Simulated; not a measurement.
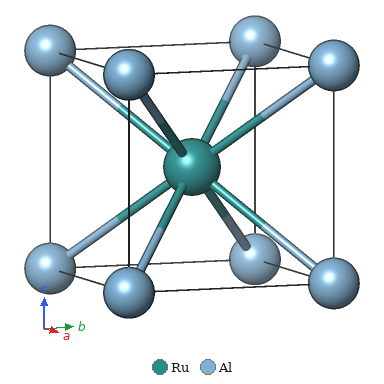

System: AlRu, space group Pm-3m (No. 221). The picture shows the conventional cell.

The given structure:
```yaml
crystal:
  lattice:
    - [2.99160, 0.00000, 0.00000]
    - [0.00000, 2.99160, 0.00000]
    - [0.00000, 0.00000, 2.99160]
  atoms:
    - { symbol: Ru, position: [0.50000, 0.50000, 0.50000] }
    - { symbol: Al, position: [0.00000, 0.00000, 0.00000] }
```

How it was computed, with an electronic-structure code: plane-wave DFT, no spin polarisation; energies at scaled volumes of the given cell, shape and fractions fixed, counted from the fit's minimum, third-order Birch-Murnaghan fit. Level: PBE0.

| setting | value |
| --- | --- |
| k mesh | 4×4×4 |
| occupations | Fermi–Dirac |
| smearing width | 0.05 eV |
| potentials | built-in PAW |
| wave cutoff | 420 eV |
| density cutoff | 1680 eV |

Predict the energy against volume. The volume takes the values 12.58, 12.85, 13.12, 13.39, 13.65, 13.92, 14.19 Å³/atom.

A third-order Birch–Murnaghan fit gives V0 = 12.95 Å³/atom, B0 = 233 GPa and B′ = 4.3. The energy is 8.01 meV/atom at volume 12.58 Å³/atom and 73.25 meV/atom at 14.19 Å³/atom; the lowest computed point is at volume 12.85 Å³/atom (0.56 meV/atom), and no other minimum shows.

| volume (Å³/atom) | energy (meV/atom) |
| --- | --- |
| 12.58 | 8.01 |
| 12.85 | 0.56 |
| 13.12 | 1.55 |
| 13.39 | 10.05 |
| 13.65 | 25.26 |
| 13.92 | 46.56 |
| 14.19 | 73.25 |

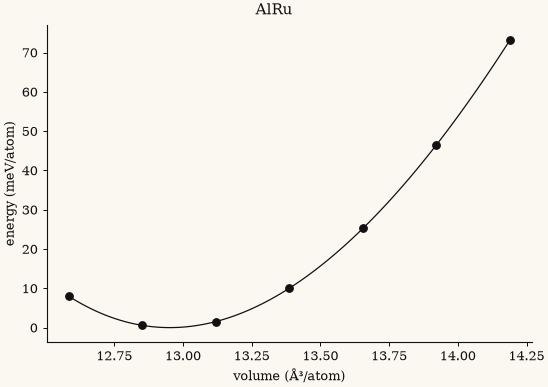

Note: coarse k mesh.

Timing: the PBE0 equation of state behind this (2 atoms in its input) took 51 s of wall time on 2 threads of Intel Xeon at 2.7 GHz. The host was shared with other jobs. The program was a development build.
